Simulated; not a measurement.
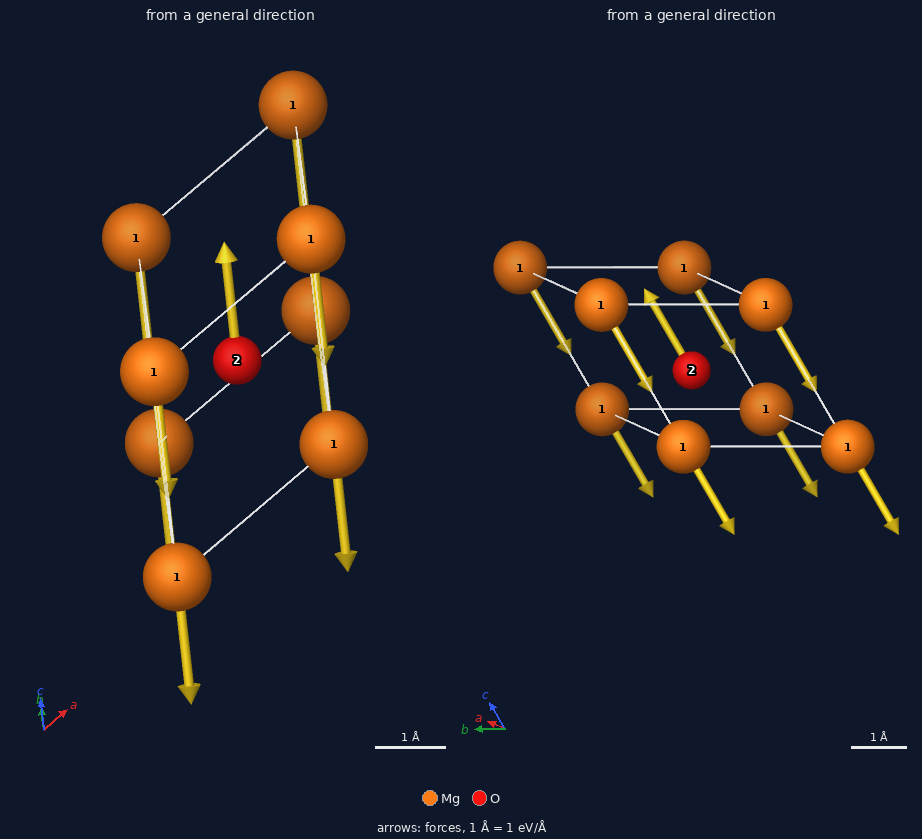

Spheres-only model, viewed from two general directions. Atoms at the boundary of the simulation cell (the box) are drawn once for each face, edge or corner they touch. The arrows are the computed forces on the atoms.

System: MgO. Run with DFT PBE, scalar-relativistic, plane waves, PAW and these settings: a plane-wave cutoff of 420 eV, Brillouin-zone sampling on a 10×10×10 mesh, Gaussian smearing of 0.05 eV, no spin polarisation.

### Are the atoms in equilibrium?

No. The atoms still feel forces of up to about 1.4 eV/Å, far above a usual threshold of 0.01 to 0.03 eV/Å.

### Where is the maximum force, and how large is it?

Mg1 and O2, about 1.4 eV/Å.

The structure was taken from a measured structure from the Crystallography Open Database. The cell was then strained or its atoms displaced on purpose. The program was used for an electronic-structure calculation on it.

Timing: the PBE single point behind this (2 atoms in its input) needed 1.8 s on one thread of Intel Xeon 6975P-C (Granite Rapids), with a peak memory of 0.38 GiB. The host was shared with other jobs. The program was a development build.
